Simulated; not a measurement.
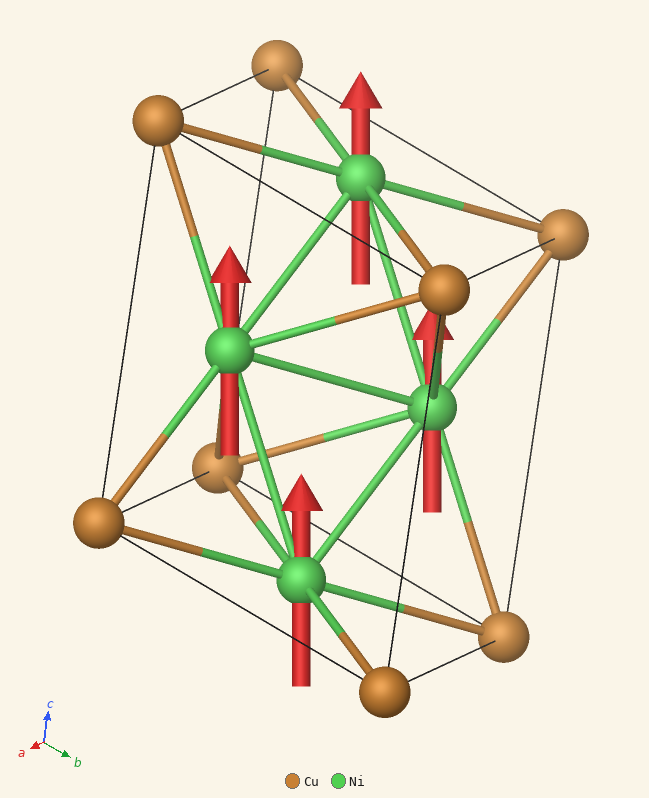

Ball-and-stick drawing of the structure, looking slightly off an axis. The wireframe shows the cell (the run's own, in a reduced setting). Arrows are the site magnetic moments above 0.25 μB; longer means larger, and red and blue are up and down (without spin-orbit coupling the axis itself is arbitrary).

This is the state reached for CuNi3. All computed values are from the program, DFT PBE, scalar-relativistic, plane waves, PAW. Settings: a kinetic-energy cutoff of 420 eV, k-points about 0.14 Å⁻¹ apart, Gaussian smearing of 0.1 eV, collinear spins.

**What do the arrows say about the order?**

Ferromagnetic (within this cell). Site moments: 3 Ni +0.5 to +0.6 μB. The net spin moment of the whole cell is 1.6 μB.

Provenance: a structure listed in the Materials Project. The final geometry of a relaxation with DFT PBE, scalar-relativistic, plane waves, PAW is shown.

Run time: the PBE cell relaxation behind this (4 atoms in its input) took 5.1 min (wall time) on one thread of Intel Xeon Platinum 8488C (Sapphire Rapids), with a peak memory of 1.5 GiB. The host was shared with other jobs. The program was a development build.
